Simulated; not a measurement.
## Geometry relaxation, with input and output: LiZr$_{16}$O$_{32}$ (part 2 of 6)

LiZr$_{16}$O$_{32}$ (defect cell, 49 atoms in the cell); DFT PBE, scalar-relativistic, plane waves, PAW, spin-polarised; cutoff 420 eV, 2×2×1 k-mesh, Gaussian smearing of 0.05 eV, collinear spins. The structure derives from a Materials Project entry.

## What the program printed, continued
```
SCF iter   1: F=—  HF=-85385.892981 eV  |F-HF|=—  |Δ(HF+E_count)|=         —  Δρ=6.13e-3 (↑5.94e-3 ↓6.13e-3)  dr2=4.59e-1  dr2_m=1.54e-1  M=0.188 μB ∫|m|=0.328 μB  β_m=0.30  ethr=1.21e-4  ⟨swp⟩=1.6  Hψ=6620  notcnv=0  defer=315
preconditioner: auto → Kerker (q_TF=auto, 2.464 Å⁻¹)  [metal: Δε(μ)=0.040 eV  Ē_g=11.209 eV  σ=0.050 eV  W_gap=0.40  n_scr=172 (ndim 8)  ℏωp=22.3 eV  f_vac=0.140  D(μ)=11.69/eV (n_scr^D=62)]
spin=Collinear: Kerker preconditioning applied to the charge; magnetization (m = ρ↑ − ρ↓) channel mixes plain (no charge-response kernel on spin).
SCF iter   2: F=—  HF=-85386.114484 eV  |F-HF|=—  |Δ(HF+E_count)|=   2.22e-1  Δρ=4.45e-3 (↑4.21e-3 ↓4.45e-3)  dr2=1.99e-1  dr2_m=8.60e-2  M=0.190 μB ∫|m|=0.308 μB  β_m=0.62  ethr=1.18e-4  ⟨swp⟩=2.0  Hψ=3425  notcnv=0  defer=315
preconditioner: auto → Resta (q_TF=auto, 2.464 Å⁻¹)  ε∞=5.0  [insulator: Δε(μ)=0.057 eV  Ē_g=11.206 eV  σ=0.050 eV  W_gap=0.52  n_scr=172 (ndim 8)  ℏωp=22.3 eV  f_vac=0.140  D(μ)=10.66/eV (n_scr^D=52)  ε∞_Penn≈5.0]
spin=Collinear: Resta preconditioning applied to the charge; magnetization (m = ρ↑ − ρ↓) channel mixes plain (no charge-response kernel on spin).
SCF iter   3: F=—  HF=-85386.289188 eV  |F-HF|=—  |Δ(HF+E_count)|=   1.75e-1  Δρ=1.04e-3 (↑1.04e-3 ↓1.02e-3)  dr2=3.35e-2  dr2_m=2.03e-3  M=0.149 μB ∫|m|=0.219 μB  β_m=0.60  ethr=5.14e-5  ⟨swp⟩=2.0  Hψ=3459  notcnv=0  defer=316
SCF iter   4: F=—  HF=-85386.293800 eV  |F-HF|=—  |Δ(HF+E_count)|=   4.61e-3  Δρ=3.33e-4 (↑2.88e-4 ↓3.33e-4)  dr2=3.67e-3  dr2_m=1.45e-4  M=0.127 μB ∫|m|=0.182 μB  β_m=0.71  ethr=8.66e-6  ⟨swp⟩=2.0  Hψ=3403  notcnv=0  defer=316
SCF iter   5: F=—  HF=-85386.294038 eV  |F-HF|=—  |Δ(HF+E_count)|=   2.37e-4  Δρ=2.49e-4 (↑1.97e-4 ↓2.49e-4)  dr2=1.54e-3  dr2_m=9.24e-5  M=0.096 μB ∫|m|=0.140 μB  β_m=0.72  ethr=9.47e-7  ⟨swp⟩=2.0  Hψ=3383  notcnv=0  defer=316
SCF iter   6: F=—  HF=-85386.294244 eV  |F-HF|=—  |Δ(HF+E_count)|=   2.06e-4  Δρ=1.00e-4 (↑1.00e-4 ↓8.21e-5)  dr2=2.00e-4  dr2_m=2.83e-5  M=0.083 μB ∫|m|=0.115 μB  β_m=0.81  ethr=3.99e-7  ⟨swp⟩=2.0  Hψ=3372  notcnv=0  defer=316
SCF iter   7: F=—  HF=-85386.294379 eV  |F-HF|=—  |Δ(HF+E_count)|=   1.35e-4  Δρ=8.58e-5 (↑6.91e-5 ↓8.58e-5)  dr2=1.43e-4  dr2_m=1.71e-5  M=0.064 μB ∫|m|=0.089 μB  β_m=0.73  ethr=5.16e-8  ⟨swp⟩=2.0  Hψ=3404  notcnv=0  defer=316
iter 8 did not close the SCF: its close was put off for a magnetic moment that had not settled (scf_convergence_deferred on its scf_iter line)
SCF iter   8: F=-85386.294422 eV  HF=-85386.294408 eV  |F-HF|=1.43e-5  |Δ(HF+E_count)|=   2.94e-5  Δρ=4.54e-5 (↑4.54e-5 ↓4.09e-5)  dr2=9.47e-6  dr2_m=1.03e-5  M=0.054 μB ∫|m|=0.075 μB  β_m=0.87  ethr=2.58e-8  ⟨swp⟩=2.0  Hψ=5817  notcnv=0
iter 9 did not close the SCF: its close was put off for a magnetic moment that had not settled (scf_convergence_deferred on its scf_iter line)
SCF iter   9: F=-85386.294450 eV  HF=-85386.294451 eV  |F-HF|=1.17e-6  |Δ(HF+E_count)|=   4.35e-5  Δρ=3.30e-5 (↑3.29e-5 ↓3.30e-5)  dr2=1.08e-5  dr2_m=5.27e-6  M=0.040 μB ∫|m|=0.054 μB  β_m=0.93  ethr=2.45e-9  ⟨swp⟩=1.0  Hψ=5682  notcnv=0
iter 10 did not close the SCF: its close was put off for a magnetic moment that had not settled (scf_convergence_deferred on its scf_iter line)
SCF iter  10: F=-85386.294472 eV  HF=-85386.294474 eV  |F-HF|=2.23e-6  |Δ(HF+E_count)|=   2.30e-5  Δρ=2.31e-5 (↑2.31e-5 ↓2.21e-5)  dr2=7.13e-6  dr2_m=2.08e-6  M=0.026 μB ∫|m|=0.036 μB  β_m=0.97  ethr=2.45e-9  ⟨swp⟩=1.0  Hψ=5489  notcnv=0
iter 11 did not close the SCF: its close was put off for a magnetic moment that had not settled (scf_convergence_deferred on its scf_iter line)
SCF iter  11: F=-85386.294484 eV  HF=-85386.294486 eV  |F-HF|=2.09e-6  |Δ(HF+E_count)|=   1.19e-5  Δρ=1.57e-5 (↑1.43e-5 ↓1.57e-5)  dr2=4.18e-6  dr2_m=6.29e-7  M=0.014 μB ∫|m|=0.019 μB  β_m=0.89  ethr=1.84e-9  ⟨swp⟩=1.0  Hψ=5489  notcnv=0
SCF iter  12: F=-85386.294490 eV  HF=-85386.294490 eV  |F-HF|=2.11e-7  |Δ(HF+E_count)|=   3.73e-6  Δρ=7.89e-6 (↑7.89e-6 ↓5.88e-6)  dr2=1.19e-6  dr2_m=9.75e-8  M=0.006 μB ∫|m|=0.008 μB  ethr=1.08e-9  ⟨swp⟩=1.0  Hψ=5487  notcnv=0
WARN: the starting moments were not kept: the SCF closed with an absolute magnetisation of 7.6e-3 μB, where they sum to 2 μB in size (4 sites). That is at most 0.1 of that sum. Measured as dr2_m measures the in/out step, that magnetisation stands 2.0e-6 eV from none, at or under the dr2_threshold of 1.0e-4 eV: it is no larger than a step whose dr2_m would equal this threshold. The system may hold no moment; this SCF shows only that its start led to no more than that. This SCF took its magnetisation from the state that an earlier stage of the run handed on, and the starting moments (crystal.atoms[].spin, magnetization.per_species, magnetization.initial_magnetization, or on a non-collinear deck that types none of these the spinor_matrix: blocks that start its atoms; where the total moment is fixed, keep their sum and leave initial_magnetization as it is) reach it only through that state. Under a hybrid functional, moments that its semilocal warm-up loses can be held through it (magnetization.spin_locking: {lock_spins: true, release_at_the_exchange_loop: true}, refused in a deck that types no crystal.atoms[].spin or magnetization.per_species, and beside md: or magnetic_configurations:, beside output.atomic_orbital_hamiltonian at one k-point under exchange of full range, and beside output.current_voltage). To try another start, change the starting moments or, where the run itself opened from a saved state (the deck's checkpoint.read, a session's seed or a resume), run it without that state.
SCF 2 converged in 12 iterations: F = -85386.294490 eV  dr2 = 1.19e-6
relax step   2: F+E_penalty+E_count = -85386.29448987 eV  Δ(F+E_penalty+E_count) = -1.022e0 eV  max|allowed force component| = 8.930e-1 eV/Å  Δτ_max = 0.1959 Å  (12 SCF iters, dr2 threshold 1.00e-4 eV, accepted)
[... from here on the SCF iterations and repeated set-up lines of each step are left out, up to the last step ...]
SCF 3 converged in 8 iterations: F = -85386.546777 eV  dr2 = 2.35e-5
relax step   3: F+E_penalty+E_count = -85386.54677718 eV  Δ(F+E_penalty+E_count) = -2.523e-1 eV  max|allowed force component| = 5.049e-1 eV/Å  Δτ_max = 0.1958 Å  (8 SCF iters, dr2 threshold 4.98e-5 eV, accepted)
SCF 4 converged in 7 iterations: F = -85386.671608 eV  dr2 = 4.59e-6
relax step   4: F+E_penalty+E_count = -85386.67160844 eV  Δ(F+E_penalty+E_count) = -1.248e-1 eV  max|allowed force component| = 2.553e-1 eV/Å  Δτ_max = 0.2000 Å  (7 SCF iters, dr2 threshold 2.66e-5 eV, accepted)
SCF 5 converged in 8 iterations: F = -85386.754597 eV  dr2 = 9.31e-7
relax step   5: F+E_penalty+E_count = -85386.75459729 eV  Δ(F+E_penalty+E_count) = -8.299e-2 eV  max|allowed force component| = 1.786e-1 eV/Å  Δτ_max = 0.1952 Å  (8 SCF iters, dr2 threshold 1.67e-5 eV, accepted)
SCF 6 converged in 8 iterations: F = -85386.788713 eV  dr2 = 3.87e-7
relax step   6: F+E_penalty+E_count = -85386.78871263 eV  Δ(F+E_penalty+E_count) = -3.412e-2 eV  max|allowed force component| = 1.880e-1 eV/Å  Δτ_max = 0.1954 Å  (8 SCF iters, dr2 threshold 8.15e-6 eV, accepted)
SCF 7 converged in 7 iterations: F = -85386.823677 eV  dr2 = 2.89e-6
relax step   7: F+E_penalty+E_count = -85386.82367748 eV  Δ(F+E_penalty+E_count) = -3.496e-2 eV  max|allowed force component| = 2.043e-1 eV/Å  Δτ_max = 0.1960 Å  (7 SCF iters, dr2 threshold 1.73e-5 eV, accepted)
SCF 8 converged in 7 iterations: F = -85386.863054 eV  dr2 = 8.93e-6
relax step   8: F+E_penalty+E_count = -85386.86305432 eV  Δ(F+E_penalty+E_count) = -3.938e-2 eV  max|allowed force component| = 2.295e-1 eV/Å  Δτ_max = 0.1980 Å  (7 SCF iters, dr2 threshold 4.17e-5 eV, accepted)
SCF 9 converged in 9 iterations: F = -85386.880722 eV  dr2 = 3.19e-5
relax step   9: F+E_penalty+E_count = -85386.88072203 eV  Δ(F+E_penalty+E_count) = -1.767e-2 eV  max|allowed force component| = 2.173e-1 eV/Å  Δτ_max = 0.1958 Å  (9 SCF iters, dr2 threshold 5.27e-5 eV, accepted)
SCF 10 converged in 7 iterations: F = -85386.900114 eV  dr2 = 1.50e-5
relax step  10: F+E_penalty+E_count = -85386.90011410 eV  Δ(F+E_penalty+E_count) = -1.939e-2 eV  max|allowed force component| = 1.681e-1 eV/Å  Δτ_max = 0.0804 Å  (7 SCF iters, dr2 threshold 4.23e-5 eV, accepted)
SCF 11 converged in 8 iterations: F = -85386.906742 eV  dr2 = 1.02e-5
relax step  11: F+E_penalty+E_count = -85386.90674221 eV  Δ(F+E_penalty+E_count) = -6.628e-3 eV  max|allowed force component| = 1.167e-1 eV/Å  Δτ_max = 0.0555 Å  (8 SCF iters, dr2 threshold 1.69e-5 eV, accepted)
SCF 12 converged in 8 iterations: F = -85386.911769 eV  dr2 = 2.00e-6
relax step  12: F+E_penalty+E_count = -85386.91176857 eV  Δ(F+E_penalty+E_count) = -5.026e-3 eV  max|allowed force component| = 5.156e-2 eV/Å  Δτ_max = 0.0302 Å  (8 SCF iters, dr2 threshold 6.56e-6 eV, accepted)
SCF iter   1: F=—  HF=-85386.912658 eV  |F-HF|=—  |Δ(HF+E_count)|=         —  Δρ=2.46e-4 (↑2.30e-4 ↓2.46e-4)  dr2=1.00e-3  dr2_m=1.61e-4  M=-0.001 μB ∫|m|=0.003 μB  β_m=0.65  ethr=1.82e-6  ⟨swp⟩=2.0  Hψ=3761  notcnv=0  defer=315
preconditioner: auto → Kerker (q_TF=auto, 2.283 Å⁻¹)  [metal: Δε(μ)=0.007 eV  Ē_g=11.204 eV  σ=0.050 eV  W_gap=0.08  n_scr=140 (ndim 8)  ℏωp=22.3 eV  f_vac=0.145  D(μ)=11.74/eV (n_scr^D=62)]
spin=Collinear: Kerker preconditioning applied to the charge; magnetization (m = ρ↑ − ρ↓) channel mixes plain (no charge-response kernel on spin).
SCF iter   2: F=—  HF=-85386.912415 eV  |F-HF|=—  |Δ(HF+E_count)|=   2.43e-4  Δρ=1.07e-4 (↑9.98e-5 ↓1.07e-4)  dr2=2.14e-4  dr2_m=3.12e-5  M=-0.000 μB ∫|m|=0.002 μB  β_m=0.65  ethr=2.59e-7  ⟨swp⟩=2.0  Hψ=2957  notcnv=0  defer=315
SCF iter   3: F=—  HF=-85386.912439 eV  |F-HF|=—  |Δ(HF+E_count)|=   2.39e-5  Δρ=3.86e-5 (↑3.77e-5 ↓3.86e-5)  dr2=5.82e-5  dr2_m=1.15e-6  M=-0.000 μB ∫|m|=0.001 μB  β_m=0.65  ethr=5.53e-8  ⟨swp⟩=2.0  Hψ=3372  notcnv=0  defer=315
SCF iter   4: F=—  HF=-85386.912432 eV  |F-HF|=—  |Δ(HF+E_count)|=   6.95e-6  Δρ=1.46e-5 (↑1.45e-5 ↓1.46e-5)  dr2=1.60e-5  dr2_m=9.99e-8  M=-0.000 μB ∫|m|=0.001 μB  β_m=0.74  ethr=1.51e-8  ⟨swp⟩=2.0  Hψ=3369  notcnv=0  defer=315
SCF iter   5: F=—  HF=-85386.912431 eV  |F-HF|=—  |Δ(HF+E_count)|=   5.73e-7  Δρ=8.09e-6 (↑7.99e-6 ↓8.09e-6)  dr2=6.51e-6  dr2_m=8.34e-8  M=-0.000 μB ∫|m|=0.001 μB  β_m=0.87  ethr=4.14e-9  ⟨swp⟩=2.0  Hψ=2850  notcnv=0  defer=315
SCF iter   6: F=—  HF=-85386.912431 eV  |F-HF|=—  |Δ(HF+E_count)|=   1.04e-7  Δρ=4.55e-6 (↑4.55e-6 ↓4.47e-6)  dr2=2.13e-6  dr2_m=7.74e-10  M=-0.000 μB ∫|m|=0.000 μB  β_m=0.91  ethr=1.68e-9  ⟨swp⟩=2.0  Hψ=3348  notcnv=0  defer=315
SCF iter   7: F=—  HF=-85386.912431 eV  |F-HF|=—  |Δ(HF+E_count)|=   9.50e-8  Δρ=3.82e-6 (↑3.82e-6 ↓3.81e-6)  dr2=8.74e-7  dr2_m=1.58e-9  M=-0.000 μB ∫|m|=0.000 μB  β_m=0.84  ethr=5.49e-10  ⟨swp⟩=2.0  Hψ=2847  notcnv=0  defer=315
SCF iter   8: F=—  HF=-85386.912431 eV  |F-HF|=—  |Δ(HF+E_count)|=   4.64e-8  Δρ=1.92e-6 (↑1.92e-6 ↓1.92e-6)  dr2=2.47e-7  dr2_m=9.10e-10  M=-0.000 μB ∫|m|=0.000 μB  β_m=0.83  ethr=2.26e-10  ⟨swp⟩=2.0  Hψ=2932  notcnv=0  defer=315
SCF iter   9: F=-85386.912431 eV  HF=-85386.912431 eV  |F-HF|=2.14e-8  |Δ(HF+E_count)|=   8.00e-9  Δρ=9.69e-7 (↑9.65e-7 ↓9.69e-7)  dr2=4.85e-8  dr2_m=3.28e-11  M=-0.000 μB ∫|m|=0.000 μB  ethr=2.58e-11  ⟨swp⟩=3.0  Hψ=4798  notcnv=0
the starting moments were not kept: the SCF closed with an absolute magnetisation of 4.0e-4 μB, where they sum to 2 μB in size (4 sites). That is at most 0.1 of that sum. Measured as dr2_m measures the in/out step, that magnetisation stands 4.3e-9 eV from none, at or under the dr2_threshold of 1.0e-7 eV: it is no larger than a step whose dr2_m would equal this threshold.
SCF 13 converged in 9 iterations: F = -85386.912431 eV  dr2 = 4.85e-8
relax step  13: F+E_penalty+E_count = -85386.91243116 eV  Δ(F+E_penalty+E_count) = -6.626e-4 eV  max|allowed force component| = 2.296e-2 eV/Å  Δτ_max = 0.0062 Å  (9 SCF iters, accepted)
```

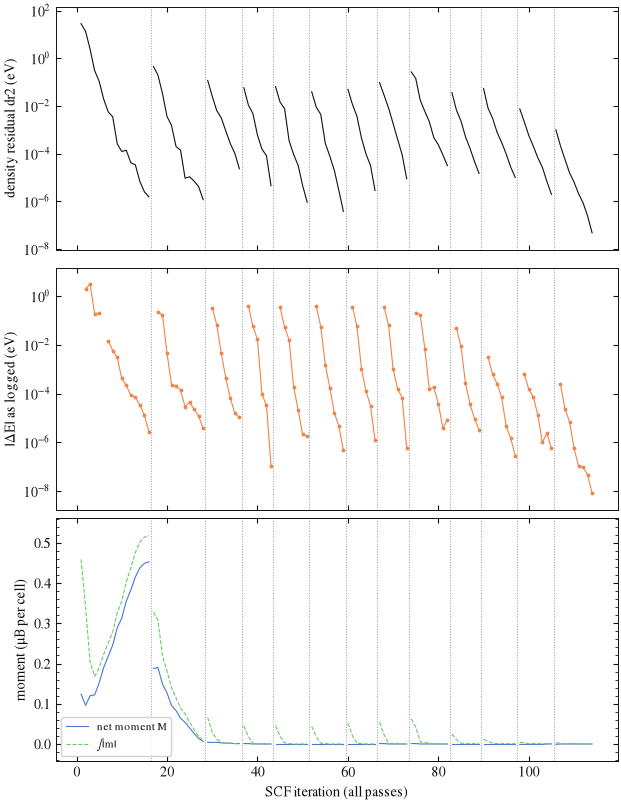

Figure 1. Convergence of the self-consistent field: density residual dr2, size of the energy change and magnetic moment against the SCF iteration. The dotted lines part the SCF passes of the relaxation: geometry steps, rejected trials and re-solves on a re-selected basis. The 13 passes take 7 to 16 iterations each, 114 in all. The net moment goes from 0.1 to 0.0 μB per cell, and ∫|m| falls to zero.

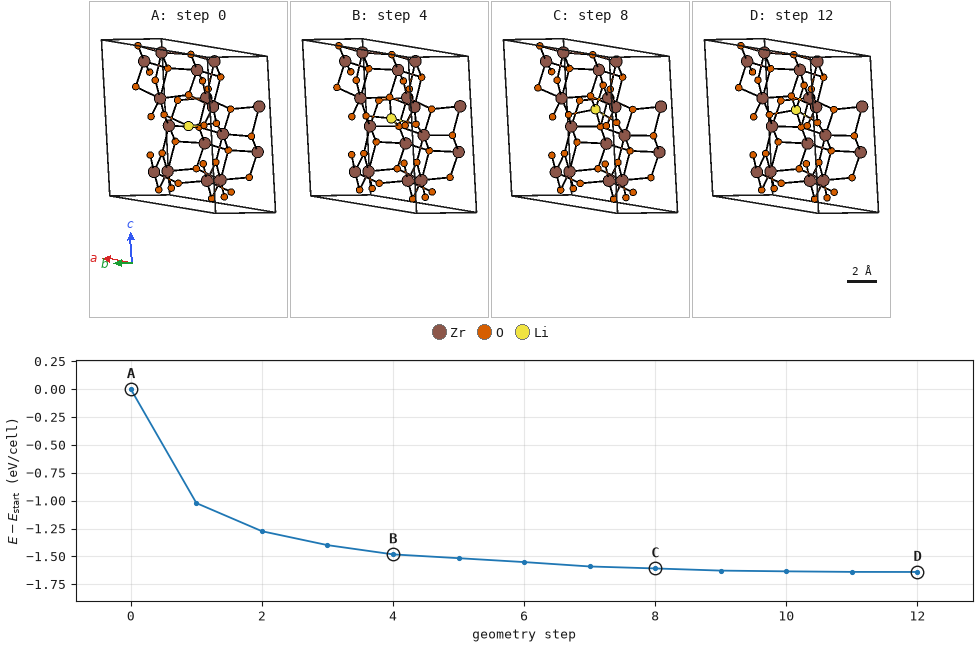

Figure 2. Frames of the relaxation (ball-and-stick view of the cell of the calculation (origin shifted), seen at an oblique angle) above the curves, on which the letters mark them (the first geometry is step 0 here and step 1 in the log).

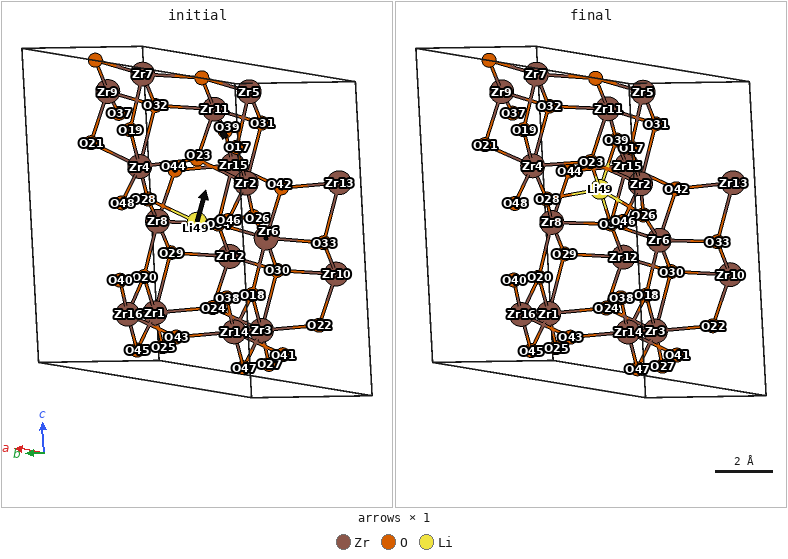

Figure 3. Before (left) and after (right) the relaxation, at one scale (ball-and-stick view of the cell of the calculation (origin shifted), seen at an oblique angle). The black arrows give the displacements, at true length. The largest move is that of Li49, 1.20 Å. By element the largest moves are Li 1.20 Å, O 0.37 Å, Zr 0.11 Å. The cell stays as it was. Among the contacts that change: O39–Li49 3.525 → 2.075 Å, O23–Li49 2.832 → 1.955 Å, O34–Li49 2.035 → 2.335 Å, O26–Li49 2.203 → 1.939 Å. New near contacts form: O23–Li49 (2.83 → 1.95 Å), O39–Li49 (3.53 → 2.08 Å). Among the angles that change: Zr15–O34–Li49 109.4° → 80.8°, Zr12–O34–Li49 152.3° → 176.2°, Zr8–O28–Li49 74.6° → 95.7°. The energy falls by 1.640 eV per cell of the calculation in 12 geometry steps. The largest force component goes from 2.8 to 0.023 eV/Å. (Atoms are counted from 1 in the order of the input.)

```
SCF converged after 9 iterations
Magnetization: -0.0003 μB (193.4998 up, 193.5002 down)
Absolute magnetization: 0.0004 μB (∫|ρ↑−ρ↓|, with the PAW one-centre terms)
Spin contamination: 0.0000 ħ² per cell (⟨S²⟩ above its minimum at these occupations)
```

Timing: the run behind this (49 atoms in its input) needed 15 min of wall time on 4 threads of Arm Neoverse N1, with a peak memory of 3.7 GiB. Command: `dft run input.yaml --threads 4 --pin off --max-ram 10240MiB --backend cpu --events-out ev --progress --plain --runs-dir out`. The host was shared, and the program was a development build.
